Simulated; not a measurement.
## Electronic structure of SnO$_{2}$ (slab) in real space

Input file:

```
crystal:
  lattice:
    - [3.2120684289, 0.0, 0.0]
    - [0.0, 4.7689689799, 0.0]
    - [0.0, 0.0, 31.154629608]
  atoms:
    - { symbol: O, position: [0.0, 0.3062765059, 0.2407346868] }
    - { symbol: Sn, position: [0.5, 0.5, 0.2703887493] }
    - { symbol: O, position: [0.0, 0.6937234941, 0.3000428118] }
    - { symbol: O, position: [0.5, 0.1937234941, 0.3172717703] }
    - { symbol: Sn, position: [0.0, 0.0, 0.3469258329] }
    - { symbol: O, position: [0.5, 0.8062765059, 0.3765798954] }
    - { symbol: O, position: [0.0, 0.3062765059, 0.3938088539] }
    - { symbol: Sn, position: [0.5, 0.5, 0.4234629164] }
    - { symbol: O, position: [0.0, 0.6937234941, 0.4531169789] }
    - { symbol: O, position: [0.5, 0.1937234941, 0.4703459375] }
    - { symbol: Sn, position: [0.0, 0.0, 0.5] }
    - { symbol: O, position: [0.5, 0.8062765059, 0.5296540625] }
    - { symbol: O, position: [0.0, 0.3062765059, 0.5468830211] }
    - { symbol: Sn, position: [0.5, 0.5, 0.5765370836] }
    - { symbol: O, position: [0.0, 0.6937234941, 0.6061911461] }
    - { symbol: O, position: [0.5, 0.1937234941, 0.6234201046] }
    - { symbol: Sn, position: [0.0, 0.0, 0.6530741671] }
    - { symbol: O, position: [0.5, 0.8062765059, 0.6827282297] }
    - { symbol: O, position: [0.0, 0.3062765059, 0.6999571882] }
    - { symbol: Sn, position: [0.5, 0.5, 0.7296112507] }
    - { symbol: O, position: [0.0, 0.6937234941, 0.7592653132] }
basis:
  ecutwfc: 420
kpoints:
  mp_grid: { grid: [8, 6, 1] }
hamiltonian:
  xc: pbesol
scf:
  occupations: { method: gaussian, width: 0.05 }
output:
  forces: true
  eigenvalues: true
  write_density: true
  write_potential: true
  elf: true
  volumetric_format: npy
relax:
  adjacent_minimum: "off"
  f_tol: 0.02
  max_steps: 60
efield:
  axis: 3
  dipole_correction: true
  ramp_width: 0.04
```

Launched as:

```sh
dft run input.yaml --threads 2 --pin off --max-ram 5120MiB --backend cpu --events-out ev --progress --plain --runs-dir out
```

The fields are those of the run's last geometry, not of the input's.

The calculation used DFT PBEsol, scalar-relativistic, plane waves, PAW.

The density is the valence pseudo-density of a PAW calculation; it isn't the true density close to the nuclei.

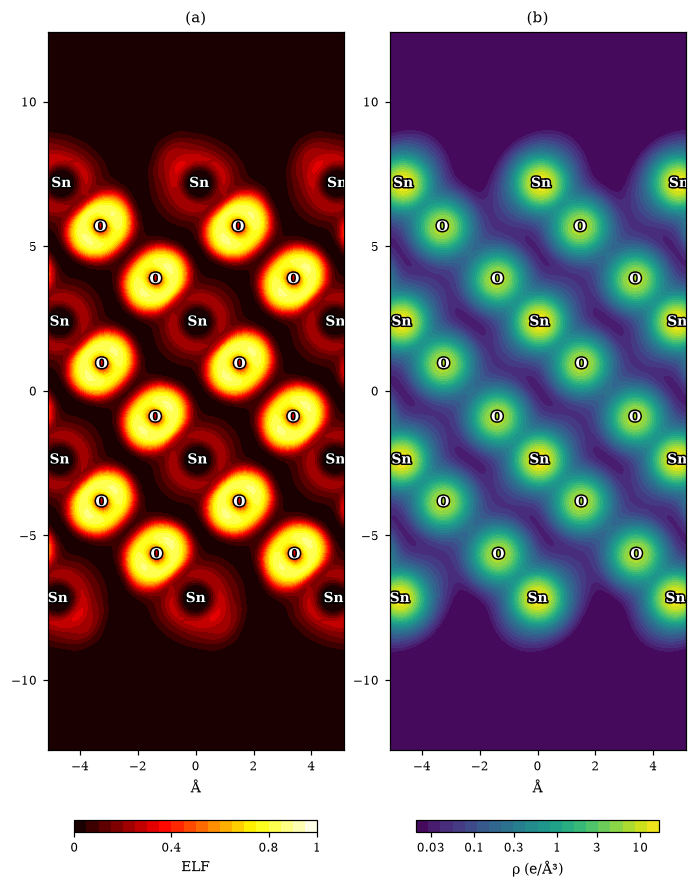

Figure 1. (a) electron localisation function; (b) valence charge density (pseudo) on the (100) plane of the calculation cell, a cut from vacuum to vacuum.

> What do the fields say about this system?

- The plane passes through Sn and O nuclei.
- Sn–O (2.03 Å): the density is about 0.7 e/Å³ at the midpoint; the ELF peaks at about 0.80 in the valence shell of O, 0.6 Å from its nucleus, and is about 0.25 at the midpoint; no shared electron pair shows on this line.
- Sn–O (2.07 Å): ρ is about 0.65 e/Å³ halfway; the ELF peaks at about 0.80 in the valence shell of O, 0.6 Å from its nucleus, and is about 0.25 at the midpoint: no shared electron pair shows on this line.
- The density dies away to nearly zero in the vacuum.
- The ELF also peaks beside O, away from the bonds: lone-pair regions.

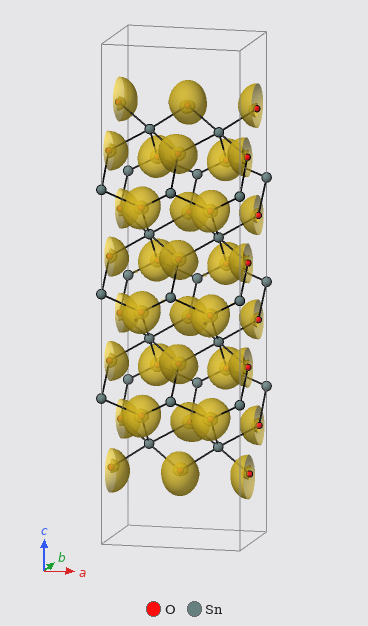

Figure 2. Isosurface of the electron localisation function at 0.65 (yellow), seen slightly off an axis. Core shells and regions of very low density are left out. Sticks mark near contacts.

> Describe the localisation domains.

The surface consists of 14 regions wrapped around O (the valence shell of each), counted in one cell of 21 atoms. Counts are for one cell; the picture repeats the cell along the surface. Profiles from the grid: Sn–O (2.01 Å): the ELF peaks at about 0.80 in the valence shell of O, 0.6 Å from its nucleus, and is about 0.30 at the midpoint: no shared electron pair shows on this line.

> Metal or insulator at this level of theory?

It is gapped, with a Kohn–Sham gap of 1.3 eV on the k-point mesh (the band edges may lie off the mesh, which would make the gap smaller).

Run time: the PBEsol relaxation behind this (21 atoms in its input) took 13 min of wall time on 2 threads of Arm Neoverse N1, with a peak memory of 1.5 GiB. The host was shared, so the time is rough. The program was a development build.
